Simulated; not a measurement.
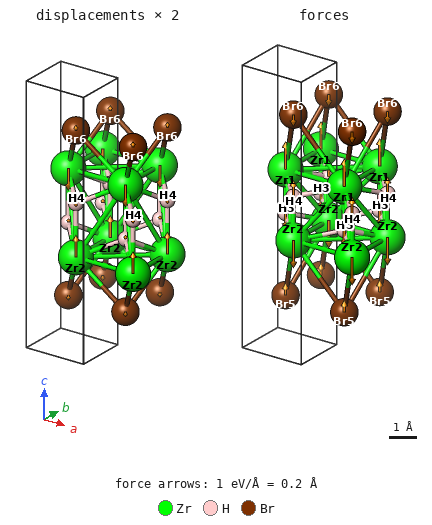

Left: solid ZrHBr (set up in P-3m1) in its unrelaxed database cell, with orange arrows for the displacements applied to it (without the part that the change of the cell carries along). Right: the displaced structure with the computed forces. Besides, the cell is strained by +5.9 % along c and +2.9 % across it (volume +12.1 %). The picture is a ball-and-stick view of the cell of the calculation, repeated 2 × 2 × 1 with one cell outlined, seen slightly off an axis.

Level of theory: DFT PBEsol, scalar-relativistic, plane waves, PAW. (plane-wave cutoff 420 eV; k-point mesh 12 × 12 × 4; occupations gaussian; smearing width 0.1 eV; no spin polarisation)

Q: Where do the forces point?

A: Atoms are displaced by up to 0.44 Å (root mean square over those that move 0.26 Å) relative to the cell: Br6 0.11 Å along +c, H3 0.08 Å along +c, Zr1 0.44 Å along −c. No relaxation follows. Near-neighbour distances before and after: Br–Zr 2.763 → 3.292 Å, Zr–Zr 3.556 → 3.039 Å, H–Zr 2.070 → 1.675 Å, Zr–Zr 3.451 → 3.551 Å. The space group stays P-3m1 (No. 164). Energy change: +583 meV per atom. Pressure: −4.2 GPa before, −2.3 GPa after. The principal stresses (compression positive) are −3.4 GPa along c and −1.7 GPa across it. The largest forces, 5.4 eV/Å, act on Zr1 and Zr2; on Zr1 it points along +c. The forces mostly point back along the displacements (cosine −0.93).

Run times: of two timed runs behind this (PBEsol single point; inputs of 6 atoms), the shorter needed 6.6 s of wall time and the longer 7.3 s, on one thread (processor not recorded). Launch command: `dft run input.yaml --threads 1 --pin off --max-ram 1331MiB --backend cpu --events-out ev --progress --plain --runs-dir out`. The program was a development build.
